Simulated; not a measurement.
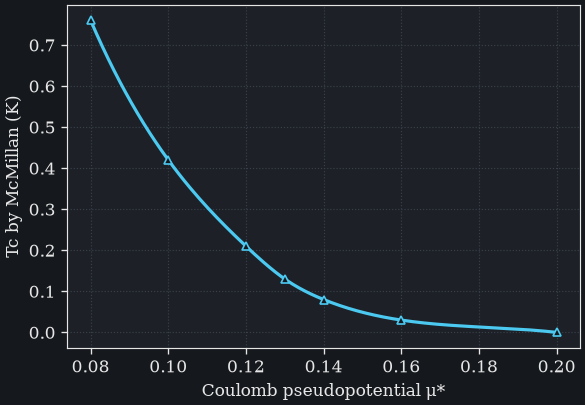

Tc by McMillan against Coulomb pseudopotential μ* for AlRu, space group Pm-3m (No. 221).

The Tc by McMillan falls from 0.76 K at Coulomb pseudopotential μ* 0.08 to 0.00 K at 0.20. The electron-phonon coupling λ is 0.353. The logarithmic mean phonon energy is 19.4 meV. The density of states at the Fermi level, per spin, is 0.826 1/eV/cell.

How it was computed, with an electronic-structure code: plane-wave density functional theory, PAW datasets, Methfessel-Paxton smearing 0.2 eV: electron-phonon coupling from a displaced supercell and closed forms of the transition temperature against the Coulomb pseudopotential; spin fluctuations left out. Level: PBE, no spin polarisation.

- PAW set: soft_2
- wave cutoff: 420 eV
- k mesh: 12×12×12
- supercell: (2, 2, 2)
- fine mesh: 24×24×24

Structure:
```
CELL_PARAMETERS angstrom
3.00321 0.00000 0.00000
0.00000 3.00321 0.00000
0.00000 0.00000 3.00321
ATOMIC_POSITIONS crystal
Al 0.00000 0.00000 0.00000
Ru 0.50000 0.50000 0.50000
```

Limits of the calculation: not converged in the fine mesh; small supercell, couplings not converged in it.

The PBE phonon run behind this needed 2.7 min of wall time on 8 threads of Intel Xeon at 2.5 GHz (Skylake/Cascade Lake), with a peak memory of 2 GiB. Launch command: `dft run input.yaml --threads 8 --pin off --max-ram 15360MiB --backend cpu --events-out ev --progress --plain --runs-dir out`. The host was shared, so the time is rough. The program was a development build.
